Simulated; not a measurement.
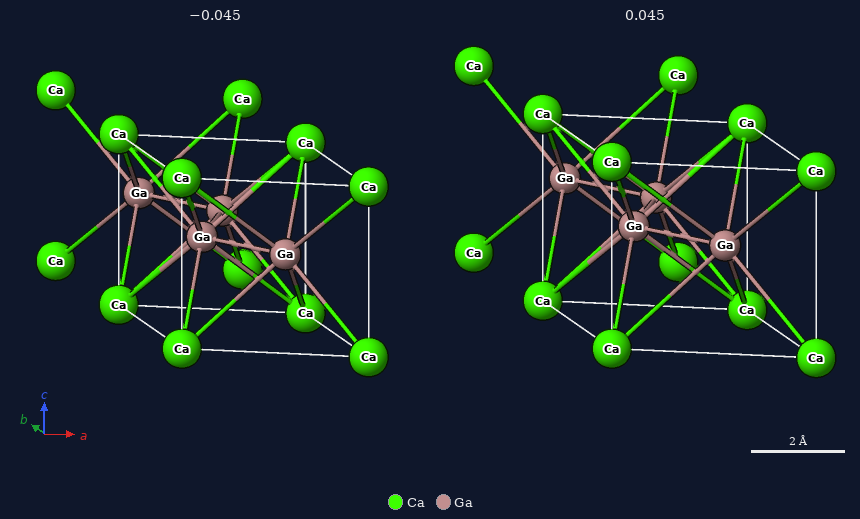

Solid CaGa2 (set up in P6/mmm), under equal strain along all axes (cell held, atoms fixed by symmetry), with energies (extrapolated to zero smearing) counted from the relaxed crystal, which is the row at zero. The picture shows the first and the last member. Style: ball-and-stick. Shown: the cell of the calculation, repeated 1 × 2 × 1 with one cell outlined, slightly off an axis.

Computed with an electronic-structure code: DFT PBEsol, scalar-relativistic, plane waves, PAW. (plane-wave cutoff 420 eV; k-point mesh 12 × 12 × 10; occupations gaussian; smearing width 0.1 eV; no spin polarisation)

```csv
strain,energy (meV/atom),a (Å),c (Å)
−0.045,80.84,4.119,3.815
−0.03,33.95,4.184,3.875
−0.015,7.98,4.249,3.935
0.0,0.00,4.314,3.995
0.015,7.36,4.378,4.055
0.03,?,?,?
0.045,58.71,4.508,4.174
```

Fill in the missing row.

Answer. A parabola through three neighbouring rows (0.0, 0.015, 0.045) gives, with Lagrange weights, (−0.3333)(0.00) + (1.0000)(7.36) + (0.3333)(58.71) = 26.93 meV/atom. The calculation gives 27.72 meV/atom (a = 4.443 Å, c = 4.114 Å). The estimate is 0.79 meV/atom too low. From the first member to the last: Ca–Ga 3.049 → 3.336 Å, Ga–Ga 2.378 → 2.602 Å.

The whole series:

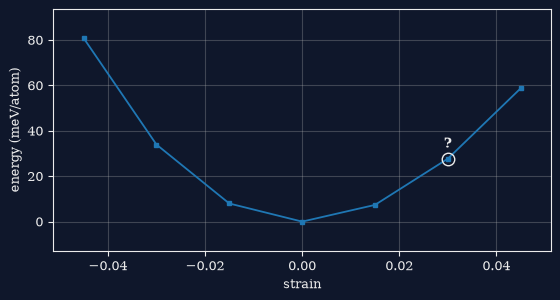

Time and hardware: 7 of the runs behind this (PBEsol single point; inputs of 3 atoms) took 8.9 to 11 s of wall time each (median 10 s), on one thread (processor not recorded). The program was a development build.
